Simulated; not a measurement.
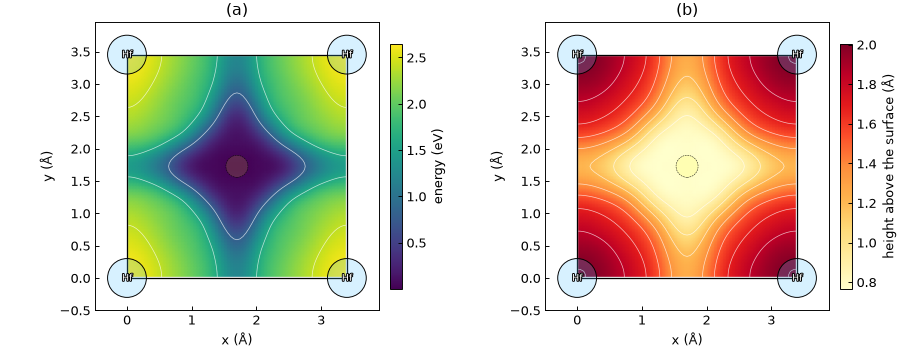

C on a HfS(100) slab cut from the P-6m2 phase, its upper half relaxed before the scan (4 atoms of substrate and one adsorbate in a 1 × 1 cell). C is moved over the surface cell; relaxed at each place: the height of the adsorbate's atoms; substrate rigid; the origin of the map has the adsorbate above Hf4. Places are given modulo a cell vector. The map is drawn in real space over the plane of the surface. Grid: 8 × 8 points; 25 points were computed and 39 follow by symmetry. Energies are in eV, from the lowest grid point. With one adsorbate in each 1 × 1 cell, its nearest image is 3.4 Å away, so neighbouring adsorbates interact. These are results of an electronic-structure code, DFT PBE, scalar-relativistic, plane waves, PAW, not measurements. Settings: cutoff 420 eV, k-mesh 8×8×1, gaussian smearing 0.1 eV, no spin polarisation.

Panel (a) is the energy; panel (b) is the computed height above the surface, in Å.

In the figure: a smooth colour map with a few white contour lines, labelled circles for the atoms of the top layer and small ones for the second layer, the outline of one cell of the plane. Between grid points the surface is interpolated.

**How does the height above the surface vary over the map, and what is it at the lowest grid point?**

It runs from 0.77 Å at (3/8, 4/8) of the cell vectors [nearest 1 S at 1.79 Å] to 2.00 Å at the top site over a surface Hf atom, (0/8, 0/8) of the cell vectors. At the lowest grid point, a fourfold hollow over a second-layer S atom, (4/8, 4/8) of the cell vectors, it is 0.78 Å.

PAW datasets: the set soft_1.

The run behind this (5 atoms in its input) took 13 min of wall time on 2 threads of Intel Xeon 6975P-C (Granite Rapids). Launch command: `dft run input.yaml --threads 2 --pin off --max-ram 6144MiB --backend cpu --events-out ev --progress --plain --runs-dir out`. The host was shared, and the program was a development build.
